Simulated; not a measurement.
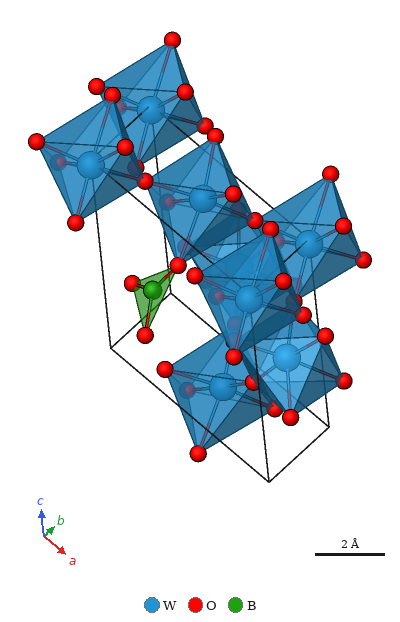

The input geometry (polyhedral view of the cell of the calculation, seen slightly off an axis; polyhedra are completed across the faces of the cell).

Run report: W4BO12 (charge +1), nudged elastic band (part 1 of 3)

W4BO12 (defect cell, 17 atoms in the cell, total charge +1), computed with DFT PBE, scalar-relativistic, plane waves, PAW, no spin polarisation.

The structure derives from a Materials Project entry. It belongs to a series of runs on one base structure; here: climbing-image band for the jump of B by 0.70 A.

**Input file**
```yaml
crystal:
  lattice:
    - [-3.8261309315, 3.8261309315, 3.8261309315]
    - [3.8261309315, -3.8261309315, 3.8261309315]
    - [3.8261309315, 3.8261309315, -3.8261309315]
  atoms:
    - { symbol: W, position: [-0.0120030047, 0.4972299477, 0.5074080579] }
    - { symbol: W, position: [0.504613069, -0.0234021284, 0.5029600622] }
    - { symbol: W, position: [0.5118779847, 0.5226644497, 0.0058870204] }
    - { symbol: W, position: [-0.0044559763, 0.0016419322, -0.0311621481] }
    - { symbol: O, position: [0.253701095, 0.746140698, 0.5003166945] }
    - { symbol: O, position: [0.748819021, 0.2451640019, 0.4996833055] }
    - { symbol: O, position: [0.7503191149, 0.7537071651, -0.008125767] }
    - { symbol: O, position: [0.2472218978, 0.2502256363, -0.0094960327] }
    - { symbol: O, position: [0.2496808851, 0.5469844311, 0.7940975418] }
    - { symbol: O, position: [0.7505725633, 0.0493070393, 0.7955287785] }
    - { symbol: O, position: [0.7503702469, 0.4701721077, 0.2166070888] }
    - { symbol: O, position: [0.2494441701, -0.000889382, 0.2464498601] }
    - { symbol: O, position: [-0.0378648156, 0.7536576023, 0.7119622601] }
    - { symbol: O, position: [0.4154772989, 0.2492613348, 0.6628418038] }
    - { symbol: O, position: [0.5383955644, 0.7535799184, 0.2883331206] }
    - { symbol: O, position: [0.0837093527, 0.2497743637, 0.3305321886] }
    - { symbol: B, position: [0.2494909717, 0.184536914, 0.4318200308] }
total_charge: 1
basis:
  ecutwfc: 420
  xc_grid: 2
kpoints:
  mp_grid: { grid: [3, 3, 3], shift: [0.0, 0.0, 0.0] }
hamiltonian:
  xc: pbe
scf:
  occupations: { method: gaussian, width: 0.02 }
output:
  forces: true
neb:
  images: 5
  f_tol: 0.05
  max_iterations: 70
  order_check: false
  final_atoms:
    - { symbol: W, position: [-0.0234021284, 0.504613069, 0.5029600622] }
    - { symbol: W, position: [0.4972299477, -0.0120030047, 0.5074080579] }
    - { symbol: W, position: [0.5226644497, 0.5118779847, 0.0058870204] }
    - { symbol: W, position: [0.0016419322, -0.0044559763, -0.0311621481] }
    - { symbol: O, position: [0.2451640019, 0.748819021, 0.4996833055] }
    - { symbol: O, position: [0.746140698, 0.253701095, 0.5003166945] }
    - { symbol: O, position: [0.7537071651, 0.7503191149, -0.008125767] }
    - { symbol: O, position: [0.2502256363, 0.2472218978, -0.0094960327] }
    - { symbol: O, position: [0.2492613348, 0.4154772989, 0.6628418038] }
    - { symbol: O, position: [0.7536576023, -0.0378648156, 0.7119622601] }
    - { symbol: O, position: [0.7535799184, 0.5383955644, 0.2883331206] }
    - { symbol: O, position: [0.2497743637, 0.0837093527, 0.3305321886] }
    - { symbol: O, position: [0.0493070393, 0.7505725633, 0.7955287785] }
    - { symbol: O, position: [0.5469844311, 0.2496808851, 0.7940975418] }
    - { symbol: O, position: [0.4701721077, 0.7503702469, 0.2166070888] }
    - { symbol: O, position: [-0.000889382, 0.2494441701, 0.2464498601] }
    - { symbol: B, position: [0.184536914, 0.2494909717, 0.4318200308] }
```

Hardware: 4 threads of Arm Neoverse V1, 24 GiB of memory available, shared host.

Launch command:
```bash
dft run input.yaml --threads 4 --pin off --max-ram 8192MiB --backend cpu --events-out ev --progress --plain --runs-dir out
```

**What the program printed**
```
Warning: neb: disabling space-group detection — the band's intermediate images generally break the endpoint symmetry, so no spatial operation reduces the k-mesh or symmetrises the density, except that a semilocal band can use its path's symmetry ahead of convergence; time reversal is kept, so that k and −k are solved as one point where they differ and the mesh holds both, and exact exchange and, on two spinor components, a DFT+U term hold to it where the run has them: on two components no moment then forms, and a state that bears one, which a typed moment (crystal.atoms[].spin; refused beside efield: under a hybrid functional) reaches, can lie lower, under hf by electronvolts; crystal.symmetry.detect: false (a key that needs symmetry detection or time reversal refuses this as the deck is read) with time_reversal: false beside it drops time reversal too
Engine: dft, aarch64-unknown-linux-gnu
Pseudopotentials: kind: paw
Pseudopotential: W, paw, valence charge 14, recommended cutoff 420 eV (normal), W.paw
Pseudopotential: O, paw, valence charge 6, recommended cutoff 420 eV (normal), O.paw
Pseudopotential: B, paw, valence charge 3, recommended cutoff 420 eV (normal), B.paw
Functional definition: PBE
  parameter kappa = 0.804
  parameter beta = 0.06672455060314922
  exchange = pbe_x(kappa = kappa, mu = beta*pi^2/3)
  correlation = pbe_c(beta = beta)
parallel-image band execution: 4 concurrent image workers
NEB image 0
Crystal: 17 atoms, lattice volume = 224.047 Å³
Basis set: ecut = 420 eV, 4321 PW (Γ), exchange–correlation on 90×90×90 points (8 copies of the dense FFT grid, shifted against one another)
Bands: 82, of which v1, the nominal top of the filled ones, is band 65 counted from 1 (64 counted from 0)
Symmetry: 1 space group operations
k-points: 14 of 27 (time reversal used)
Non-local potential: W, projectors of the file, l = 0: 3, l = 1: 2, l = 2: 2, l = 3: 1
Non-local potential: O, projectors of the file, l = 0: 2, l = 1: 2, l = 2: 1
Non-local potential: B, projectors of the file, l = 0: 2, l = 1: 2, l = 2: 1
PAW form: soft (Blöchl's): semilocal exchange-correlation on the pseudo side does not see the compensation charge
PAW one-centre angular grid: W, 590 points (default); XC on 64 Gauss nodes
PAW one-centre angular grid: O, 110 points (default); XC on 64 Gauss nodes
PAW one-centre angular grid: B, 110 points (default); XC on 64 Gauss nodes
Initial density: superposition of atomic densities (neutral atoms scaled as one to the charged cell's electrons: chi_scale 0, normalization atom), corrected by the library's trained network
Initial wavefunctions: pseudopotential atomic-orbital guess
Functional: x = pbe(κ = 0.804, μ = 0.2195149727645171), c = pbe(β = 0.06672455060314922)
SCF iter   1: F=—  HF=-48519.057732 eV  |F-HF|=—  |Δ(HF+E_count)|=         —  Δρ=1.51e-2  dr2=4.77e-1  ethr=1.77e-3  ⟨swp⟩=6.0  Hψ=4307  notcnv=0  defer=77
preconditioner: auto → LDOS  [insulator: Δε(μ)=0.156 eV  Ē_g=11.808 eV  σ=0.020 eV  W_gap=0.51  n_scr=54 (ndim 8)  ℏωp=24.6 eV  f_vac=0.182  D(μ)=28.41/eV (n_scr^D=428)  ε∞_Penn≈5.3  β→1.0]
SCF iter   2: F=—  HF=-48518.929239 eV  |F-HF|=—  |Δ(HF+E_count)|=   1.28e-1  Δρ=9.30e-3  dr2=1.28e-1  ethr=3.67e-4  ⟨swp⟩=2.6  Hψ=2202  notcnv=0  defer=158
SCF iter   3: F=—  HF=-48518.917185 eV  |F-HF|=—  |Δ(HF+E_count)|=   1.21e-2  Δρ=3.87e-3  dr2=4.16e-2  ethr=9.81e-5  ⟨swp⟩=2.0  Hψ=1756  notcnv=0  defer=158
SCF iter   4: F=—  HF=-48518.917541 eV  |F-HF|=—  |Δ(HF+E_count)|=   3.55e-4  Δρ=3.65e-3  dr2=4.30e-2  ethr=3.20e-5  ⟨swp⟩=2.0  Hψ=1649  notcnv=0  defer=158
SCF iter   5: F=—  HF=-48518.914303 eV  |F-HF|=—  |Δ(HF+E_count)|=   3.24e-3  Δρ=2.35e-3  dr2=2.14e-2  ethr=3.20e-5  ⟨swp⟩=2.0  Hψ=1420  notcnv=0  defer=158
SCF iter   6: F=—  HF=-48518.913505 eV  |F-HF|=—  |Δ(HF+E_count)|=   7.97e-4  Δρ=1.98e-3  dr2=1.65e-2  ethr=1.65e-5  ⟨swp⟩=1.0  Hψ=990  notcnv=0  defer=158
SCF iter   7: F=—  HF=-48518.912398 eV  |F-HF|=—  |Δ(HF+E_count)|=   1.11e-3  Δρ=1.38e-3  dr2=8.75e-3  ethr=1.27e-5  ⟨swp⟩=1.6  Hψ=999  notcnv=0  defer=158
SCF iter   8: F=—  HF=-48518.912011 eV  |F-HF|=—  |Δ(HF+E_count)|=   3.86e-4  Δρ=1.18e-3  dr2=5.76e-3  ethr=6.73e-6  ⟨swp⟩=2.0  Hψ=1454  notcnv=0  defer=158
SCF iter   9: F=—  HF=-48518.911527 eV  |F-HF|=—  |Δ(HF+E_count)|=   4.84e-4  Δρ=8.08e-4  dr2=2.80e-3  ethr=4.43e-6  ⟨swp⟩=2.0  Hψ=1449  notcnv=0  defer=158
SCF iter  10: F=—  HF=-48518.911281 eV  |F-HF|=—  |Δ(HF+E_count)|=   2.46e-4  Δρ=5.90e-4  dr2=1.16e-3  ethr=2.16e-6  ⟨swp⟩=1.6  Hψ=999  notcnv=0  defer=158
SCF iter  11: F=—  HF=-48518.911286 eV  |F-HF|=—  |Δ(HF+E_count)|=   4.78e-6  Δρ=5.74e-4  dr2=8.45e-4  ethr=8.95e-7  ⟨swp⟩=2.0  Hψ=1567  notcnv=0  defer=158
SCF iter  12: F=—  HF=-48518.911180 eV  |F-HF|=—  |Δ(HF+E_count)|=   1.06e-4  Δρ=2.29e-4  dr2=1.26e-4  ethr=6.50e-7  ⟨swp⟩=2.0  Hψ=1468  notcnv=0  defer=158
SCF iter  13: F=—  HF=-48518.911184 eV  |F-HF|=—  |Δ(HF+E_count)|=   4.26e-6  Δρ=1.47e-4  dr2=5.46e-5  ethr=9.69e-8  ⟨swp⟩=2.4  Hψ=1434  notcnv=0  defer=158
SCF iter  14: F=—  HF=-48518.910887 eV  |F-HF|=—  |Δ(HF+E_count)|=   2.97e-4  Δρ=1.32e-4  dr2=4.16e-5  ethr=4.20e-8  ⟨swp⟩=2.0  Hψ=1556  notcnv=0  defer=158
SCF iter  15: F=—  HF=-48518.910883 eV  |F-HF|=—  |Δ(HF+E_count)|=   3.32e-6  Δρ=9.46e-5  dr2=2.29e-5  ethr=3.20e-8  ⟨swp⟩=2.0  Hψ=1422  notcnv=0  defer=158
SCF iter  16: F=—  HF=-48518.910883 eV  |F-HF|=—  |Δ(HF+E_count)|=   6.13e-7  Δρ=7.64e-5  dr2=1.40e-5  ethr=1.76e-8  ⟨swp⟩=1.6  Hψ=1027  notcnv=0  defer=158
SCF iter  17: F=—  HF=-48518.910882 eV  |F-HF|=—  |Δ(HF+E_count)|=   4.18e-7  Δρ=6.28e-5  dr2=8.86e-6  ethr=1.07e-8  ⟨swp⟩=2.0  Hψ=1440  notcnv=0  defer=158
SCF iter  18: F=—  HF=-48518.910882 eV  |F-HF|=—  |Δ(HF+E_count)|=   7.67e-7  Δρ=4.71e-5  dr2=4.95e-6  ethr=6.81e-9  ⟨swp⟩=2.0  Hψ=1442  notcnv=0  defer=158
SCF iter  19: F=—  HF=-48518.910882 eV  |F-HF|=—  |Δ(HF+E_count)|=   1.39e-7  Δρ=2.99e-5  dr2=2.39e-6  ethr=3.81e-9  ⟨swp⟩=2.0  Hψ=1387  notcnv=0  defer=158
SCF iter  20: F=—  HF=-48518.910882 eV  |F-HF|=—  |Δ(HF+E_count)|=   4.98e-9  Δρ=2.47e-5  dr2=1.68e-6  ethr=1.84e-9  ⟨swp⟩=2.0  Hψ=1505  notcnv=0  defer=158
SCF iter  21: F=—  HF=-48518.910882 eV  |F-HF|=—  |Δ(HF+E_count)|=   1.47e-7  Δρ=1.63e-5  dr2=9.06e-7  ethr=1.30e-9  ⟨swp⟩=2.0  Hψ=1428  notcnv=0  defer=158
SCF iter  22: F=—  HF=-48518.910882 eV  |F-HF|=—  |Δ(HF+E_count)|=   1.25e-8  Δρ=1.15e-5  dr2=4.80e-7  ethr=6.97e-10  ⟨swp⟩=2.5  Hψ=1306  notcnv=0  defer=158
SCF iter  23: F=—  HF=-48518.910882 eV  |F-HF|=—  |Δ(HF+E_count)|=   3.35e-8  Δρ=8.20e-6  dr2=2.44e-7  ethr=3.69e-10  ⟨swp⟩=2.0  Hψ=1382  notcnv=0  defer=158
SCF iter  24: F=—  HF=-48518.910882 eV  |F-HF|=—  |Δ(HF+E_count)|=   2.71e-8  Δρ=6.15e-6  dr2=1.21e-7  ethr=1.88e-10  ⟨swp⟩=2.0  Hψ=1318  notcnv=0  defer=158
SCF iter  25: F=-48518.910882 eV  HF=-48518.910882 eV  |F-HF|=6.28e-8  |Δ(HF+E_count)|=   1.37e-8  Δρ=4.59e-6  dr2=7.83e-8  ethr=7.69e-11  ⟨swp⟩=4.0  Hψ=3247  notcnv=0
SCF 1 converged in 25 iterations: F = -48518.910882 eV  dr2 = 7.83e-8
  greatest PAW one-centre occupation: 1.000 electrons in one spin orbital (limit 2), on the W atom at site 0 (counted from 0), in its partial waves of l = 0
NSCF: frozen V_eff on 14 k-points
NEB image 6
```
